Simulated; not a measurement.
This input was run:

```yaml
crystal:
  lattice: { a: 3.724, b: 3.724, c: 5.062, alpha: 90.0, beta: 90.0, gamma: 119.9999999999 }
  atoms:
    - { symbol: Pt, position: [0.0, 0.0, 0.0] }
    - { symbol: Se, position: [0.6666666667, 0.3333333333, 0.75] }
    - { symbol: Se, position: [0.3333333333, 0.6666666667, 0.25] }
kpoints:
  mp_grid: { grid: [8, 8, 5] }
  band_path:
    path:
      - [0.0, 0.0, 0.0]
      - [0.5, 0.0, 0.0]
      - [0.3333333333, 0.3333333333, 0.0]
      - [0.0, 0.0, 0.0]
      - [0.0, 0.0, 0.5]
      - [0.5, 0.0, 0.5]
      - [0.3333333333, 0.3333333333, 0.5]
      - [0.0, 0.0, 0.5]
    npoints: 12
scf:
  occupations: { method: fermi_dirac, width: 0.05 }
hamiltonian:
  xc: pbesol
  dispersion: d3bj
  pseudopotentials:
    kind: all_electron
    lapw: { basis_error: 0.0005 }
    dirac_shells: { Pt: ["4p", "4d"], Se: ["3p"] }
  hubbard:
    sites: [{ species: Pt, l: d, u_eff: 5 }]
    double_counting: fll
    projectors: ortho-atomic
output:
  forces: true
  stress: true
  eigenvalues: true
  fatbands: true
  dos: { projected: true, de: 0.2, e_range: [-14, 6] }
  populations: true
  hubbard: {}
```

System: CdI2-type PtSe₂, space group P-3m1, 3 atoms in the cell.

PBEsol with D3(BJ) dispersion, Pt d U = 5 eV, all-electron LAPW, inner shells corrected to Dirac's equation, no spin polarisation, no spin-orbit coupling, 8×8×5 k mesh in the self-consistent step, Fermi-Dirac smearing of 0.05 eV.

What will the band structure and density of states look like? The path is Γ–M–K–Γ–A–L–H–A.

A metal: bands cross the Fermi level along this path. At M the nearest levels lie 3.39 eV below and 0.61 eV above the Fermi level. The density of states is about 0.28 per eV and cell at the Fermi level (mean within 0.1 eV) and changes fast nearby: within 0.3 eV it runs from 0.21 to 1.3 per eV and cell. The tallest peak in the window is at −5.7 eV.

The density of states comes from the program's own step for it, whose mesh and broadening can differ from those of the self-consistent step. U is the effective U less J, on atomic orbitals that reach past the spheres. Spin-orbit coupling is left out, which matters for Pt and Se. Bands are joined in order of energy, so crossings between the computed points show as kinks or gaps.

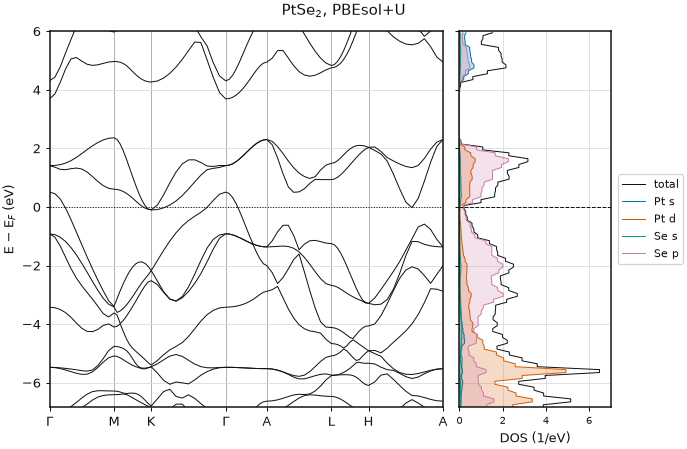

Band structure and density of states. Energies are counted from the Fermi level. The path runs straight from each named point to the next. The partial curves are projected on atomic shells.

The run behind this (3 atoms in its input) took 27 s of wall time on 2 threads of Intel Xeon Platinum 8581C (Emerald Rapids), with a peak memory of 0.75 GiB. Launch command: `dft run input.yaml --threads 2 --pin off --max-ram 6144MiB --backend cpu --events-out ev --progress --plain --runs-dir out`. The host was shared with other jobs. The program was a development build.
